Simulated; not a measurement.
## Electronic structure of ZrO₂ in real space

```
Zr O
1.0
     4.94685    0.00000    0.00000
     0.00000    4.94685    0.00000
     0.00000    0.00000    4.94685
Zr O
4 8
Cartesian
  0.0000 0.0000 0.0000
  2.4734 2.4734 0.0000
  2.4734 0.0000 2.4734
  0.0000 2.4734 2.4734
  1.2367 1.2367 1.2367
  3.7101 3.7101 1.2367
  3.7101 1.2367 3.7101
  1.2367 3.7101 3.7101
  3.7101 1.2367 1.2367
  1.2367 3.7101 1.2367
  1.2367 1.2367 3.7101
  3.7101 3.7101 3.7101
```

Space group Fm-3m; computed pressure about 29 GPa in this cell.

All numbers below come from DFT PBE, scalar-relativistic, plane waves, PAW.

In a PAW calculation such maps are meaningful between the atoms, not at the nuclei.

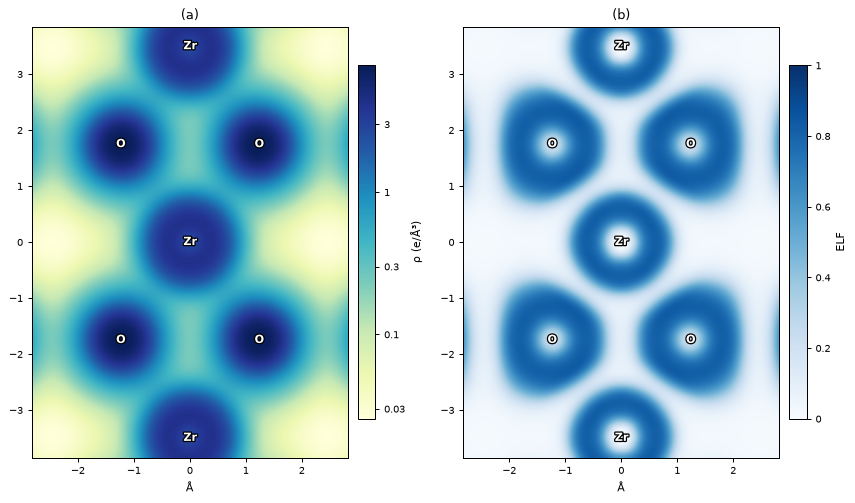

Figure 1. (a) valence electron density; (b) ELF on the (101) plane of the conventional cell.

What does the map show?

- The section cuts through Zr and O sites.
- Zr–O (2.14 Å): the density is about 0.61 e/Å³ at the midpoint; the ELF peaks at about 0.85 in the valence shell of O, 0.6 Å from its nucleus, and drops to about 0.20 between the two atoms; no shared electron pair shows on this line.
- Between the atoms the lowest density in this plane is 0.03 e/Å³.
- The features right at Zr lie inside the PAW spheres, where the map follows smoothed inner orbitals and isn't to be read closely.

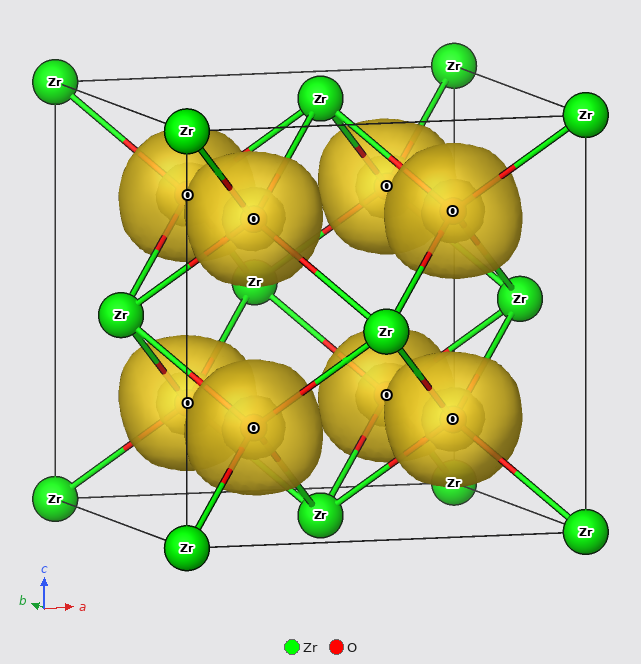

Figure 2. Isosurface of the electron localisation function at 0.7 (yellow), seen slightly off an axis. Core shells and regions of very low density are left out. Sticks mark near contacts.

What do the ELF domains correspond to?

The surface consists of eight regions wrapped around O (the valence shell of each), counted in one cell of 12 atoms. Any copies at cell faces, edges or corners count once.

Does the calculation make it a metal, or give it a gap?

It is gapped, with a Kohn–Sham gap of 3.6 eV on the k-point mesh, an upper bound to the gap of this method.

The PBE single point behind this (3 atoms in its input) took 1.4 s of wall time on one thread of Arm Neoverse V2. Launch command: `dft run input.yaml --threads 1 --pin off --max-ram 2048MiB --backend cpu --events-out ev --progress --plain --runs-dir out`. The host was shared, and the program was a development build.
